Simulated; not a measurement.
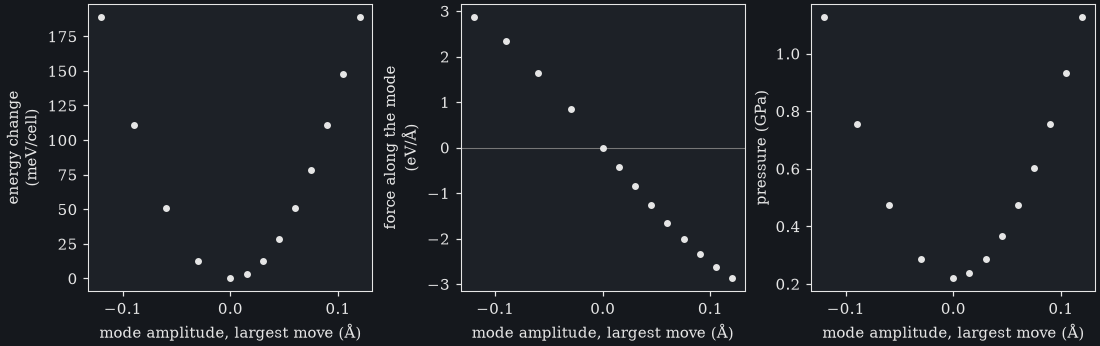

Computed with an electronic-structure code: a normal mode of the cell frozen into a crystal at growing amplitude, by plane-wave density functional theory with PAW datasets, free energies less that of the undisturbed cell, pressure positive in compression; scalar-relativistic. Level: PBEsol, no spin polarisation.

- wave cutoff: 420 eV
- k mesh: 22×22×14
- occupations: Gaussian
- smearing width: 0.15 eV
- k shift: (0, 0, 0) (mesh steps)
- start: relaxed

Starting cell:
```xyz
2
Lattice="-1.6403 1.6403 1.6403 1.6403 -1.6403 1.6403 3.2805 3.2805 0.0000" Properties=species:S:1:pos:R:3 pbc="T T T"
Ta    0.0000    0.0000    0.0000
Ta    1.6403    1.6403    1.6403
```

Displacement pattern for amplitude 1 (x, y, z for each atom, in the order of the cell):
```csv
atom,x,y,z
Ta1,0.00,0.00,1.00
Ta2,0.00,0.00,-1.00
```

Caption: Energy change, force along the mode and pressure against mode amplitude for Ta, space group Im-3m (No. 229).

The points at mode amplitude −0.09, −0.03, 0.06 and 0.12 follow from computed ones by symmetry.

The energy rises on both sides of the starting structure, which is therefore the lowest of these points. The energy change is 189.2 meV/cell at mode amplitude −0.120 Å and 189.2 meV/cell at 0.120 Å; the lowest computed point is at mode amplitude 0.000 Å (0.0 meV/cell). The force along the mode falls from 2.87 eV/Å at mode amplitude −0.120 Å to −2.87 eV/Å at 0.120 Å, and changes sign near 0.000 Å. The pressure goes from 1.128 GPa at mode amplitude −0.120 Å to 1.128 GPa at 0.120 Å, not monotonically, with a low of 0.219 GPa at 0.000 Å. The harmonic force constant k (E = k x²/2 near the start) is 28.8 eV/Å².

Timing: 9 of the runs behind this (PBEsol single point; inputs of 2 atoms) took 13 to 18 s of wall time each (median 13 s), on 2 threads of Arm Neoverse V2. Launch command: `dft run input.yaml --threads 2 --pin off --max-ram 5120MiB --backend cpu --events-out ev --progress --plain --runs-dir out`. The hosts were shared, and the program was a development build.
